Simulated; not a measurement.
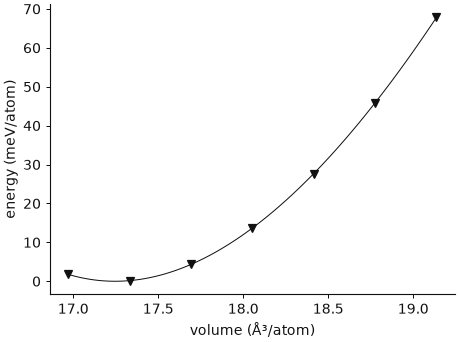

Plotted: energy against volume.

How it was computed, with an electronic-structure code: plane-wave DFT, no spin polarisation; energies at scaled volumes of the given cell, shape and fractions fixed, counted from the fit's minimum, third-order Birch-Murnaghan fit. Level: PBEsol.

### For which of these solids was it computed?
A. BiTe, Fm-3m (No. 225)
B. CdCu₂GeSe₄, I-42m (No. 121)
C. Ti₃Sn, Fm-3m (No. 225)

C, Ti₃Sn: energy from 0.17 meV/atom to 67.84 meV/atom, V0 17.25 Å³/atom, B0 125 GPa. The others give: BiTe, energy from 0.50 meV/atom to 40.54 meV/atom, V0 32.81 Å³/atom, B0 53 GPa; CdCu₂GeSe₄, energy from 0.11 meV/atom to 17.70 meV/atom, V0 22.71 Å³/atom, B0 66.2 GPa.

For BiTe, limits of the calculation: spin-orbit coupling left out, heavy elements.

For CdCu₂GeSe₄, limits of the calculation: the atomic fractions, and in a volume scan the shape, are frozen while scaling, which makes layered, chain and framework solids too stiff.

Cost: 3 timed runs behind this (PBEsol equation of state; inputs of 2 to 8 atoms) took 13 s to 2 min of wall time each, on 1 to 4 threads of Arm Neoverse V2 or Intel Xeon at 2.3 GHz. The hosts were shared, so the times are rough. The program was a development build.
